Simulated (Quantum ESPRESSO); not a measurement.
# Ag: 7 runs along one coordinate

System: Ag (Fm-3m, 1 atom in the cell).
Method: Kohn-Sham DFT of a periodic cell, WC, spin-orbit coupling, PseudoDojo 0.4 FR PBE stringent (Quantum ESPRESSO 7.5).

The 7 runs differ only in the geometry, by an even scaling of the cell at fixed fractional positions. The structure derives from an entry of the Crystallography Open Database.

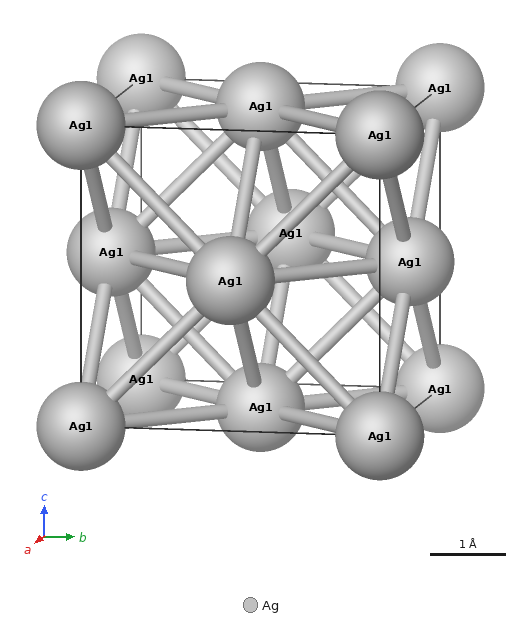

Figure 1. The structure of run 4 (ball-and-stick view of the cell 4 times as large as that of the calculation, set on its symmetry axes, seen slightly off an axis; atoms are numbered from 1 in the order of the input). An atom can appear more than once, as a periodic image.

### Input of run 4
```
&CONTROL
  calculation = 'scf'
  prefix = 'pwscf'
  outdir = './tmp'
  pseudo_dir = './pseudo'
  tprnfor = .true.
  tstress = .true.
  disk_io = 'nowf'
/
&SYSTEM
  ibrav = 0
  nat = 1
  ntyp = 1
  ecutwfc = 82
  nbnd = 38
  input_dft = 'wc'
  occupations = 'smearing'
  smearing = 'fd'
  degauss = 0.00734986
  noncolin = .true.
  lspinorb = .true.
  starting_magnetization(1) = 0.0263
  angle1(1) = 90
  angle2(1) = 45
/
&ELECTRONS
  conv_thr = 2d-10
  electron_maxstep = 120
  mixing_beta = 0.3
/
ATOMIC_SPECIES
Ag   107.8682 Ag.upf
CELL_PARAMETERS angstrom
   0.0000000000    2.0427500000    2.0427500000
   2.0427500000    0.0000000000    2.0427500000
   2.0427500000    2.0427500000    0.0000000000
ATOMIC_POSITIONS crystal
Ag     0.0000000000    0.0000000000    0.0000000000
K_POINTS automatic
4 4 4 0 0 0
```

Command:
```bash
OMP_NUM_THREADS=1 pw.x -in pw.in > pw.out
```

Lattice vectors (Å) and fractional positions of run 4:
```
   0.000000    2.042750    2.042750
   2.042750    0.000000    2.042750
   2.042750    2.042750    0.000000
Ag  0.000000  0.000000  0.000000
```

Run 5 differs from it as follows:
```diff
-   0.0000000000    2.0427500000    2.0427500000
-   2.0427500000    0.0000000000    2.0427500000
-   2.0427500000    2.0427500000    0.0000000000
+   0.0000000000    2.0562785400    2.0562785400
+   2.0562785400    0.0000000000    2.0562785400
+   2.0562785400    2.0562785400    0.0000000000
```

### Results, with one run withheld

| run | volume per atom (Å³) | free energy per atom, from the lowest run given (meV) | pressure (GPa) |
| --- | --- | --- | --- |
| 1 | 16.025 | 21.00 | 7.64 |
| 2 | 16.366 | 8.00 | 4.40 |
| 3 | 16.707 | 1.26 | 1.57 |
| 4 | 17.048 | 0.00 | −0.86 |
| 5 | 17.389 | ? | ? |
| 6 | 17.730 | 12.04 | −4.92 |
| 7 | 18.071 | 23.85 | −6.55 |

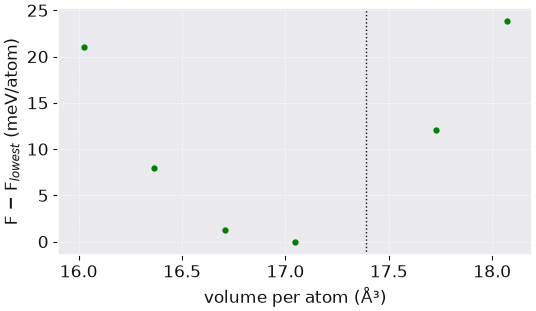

Figure 2. Free energy per atom of the runs given; the dotted line marks run 5.

Fit the runs given and predict run 5.

A cubic polynomial in V^(−2/3) (the Birch–Murnaghan form), fitted to the 6 runs given, misses them by at most 0.09 meV per atom. With x = V^(−2/3) − 0.15145 Å⁻², it reads F = −0.10922 − 112.37 x + 6.1558e+05 x² + 2.6288e+06 x³ (meV per atom). At run 5 it gives 3.86 meV per atom, and the run itself gives 3.90. The slope of the fit gives a pressure −dF/dV of −2.83 GPa there, and the run prints −3.03 GPa. The two needn't agree exactly: the fit is approximate, and the printed stress carries an error of its own. The fit has its minimum at 16.951 Å³ per atom, where V d²F/dV² gives 119 GPa: the bulk modulus at this level, since symmetry fixes the shape and the positions.

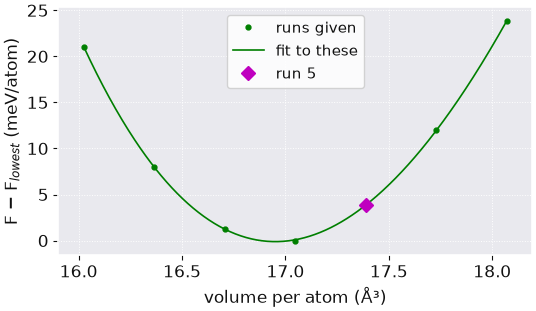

Figure 3. The fit and the withheld run.

### Some lines of the output (run 5)
```
[...]
     number of k points=    18  Fermi-Dirac smearing, width (Ry)=  0.0073
     total energy              =    -309.84323384 Ry
     total energy              =    -309.85417860 Ry
     total energy              =    -309.85481399 Ry
     total energy              =    -309.85497612 Ry
     total energy              =    -309.85494559 Ry
     total energy              =    -309.85495287 Ry
     total energy              =    -309.85495278 Ry
     total energy              =    -309.85495312 Ry
     the Fermi energy is    17.4555 ev
!    total energy              =    -309.85495312 Ry
     The total energy is F=E-TS. E is the sum of the following terms:
     Computing stress (Cartesian axis) and pressure
          total   stress  (Ry/bohr**3)                   (kbar)     P=      -30.27
```

Notes: Further notes kept with the run: potentials made for another functional. Points of doubt noted for this run: coarse mesh; potentials made for another functional. The k-point mesh may be coarse for a cell of this size, so the results may not be converged.

Cost: 7 timed runs behind this (WC single point with spin-orbit coupling) took 22 to 30 s of wall time each (median 24 s), on one thread of AMD EPYC 7B13 (Zen 3). The hosts were shared, so the times are rough.
